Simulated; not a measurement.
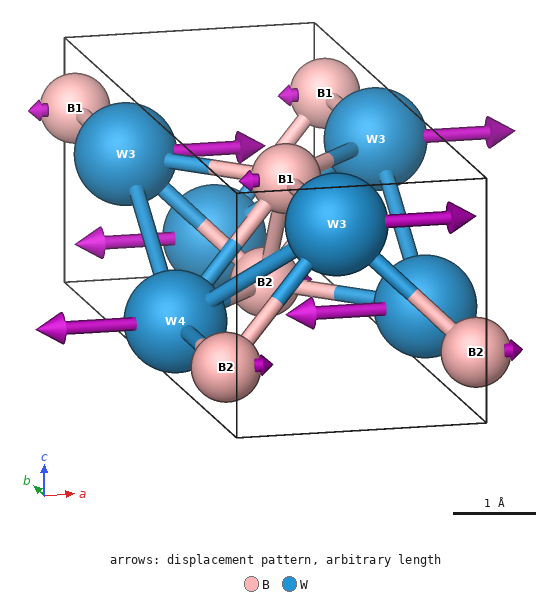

The lowest optical mode of crystalline BW, space group Cmcm (No. 63), at the zone centre. Displacements are drawn as purple arrows; their common scale and sign are arbitrary. Style: ball-and-stick. Shown: the conventional cell (2 times the calculation's cell), slightly off an axis. Lengths and directions refer to the drawn axes.

All numbers below come from DFT PBE, scalar-relativistic, plane waves, PAW. Settings: plane-wave cutoff 420 eV; k-point mesh 16 × 16 × 16; occupations fermi dirac; smearing width 0.15 eV; no spin polarisation.

The frequencies depend somewhat on the k-mesh and the smearing.

Is the structure stable against all modes at this point?

Yes: this softest mode has a real frequency, and so have all others here. That speaks for this wave vector alone: the rest of the zone isn't judged here. This is the B₁g mode at 151 cm⁻¹, the lowest optical level, Raman-active by symmetry. All motion is along a; atoms of one kind move against one another, with no net shift of any sublattice.

Cost: the PBE phonon run behind this took 11 min of wall time on one thread of Intel Xeon Platinum 8259CL (Skylake/Cascade Lake), with a peak memory of 1.7 GiB. The command was `dft run input.yaml --threads 1 --pin off --max-ram 2560MiB --backend cpu --events-out ev --progress --plain --runs-dir out`. The host was shared, and the program was a development build.
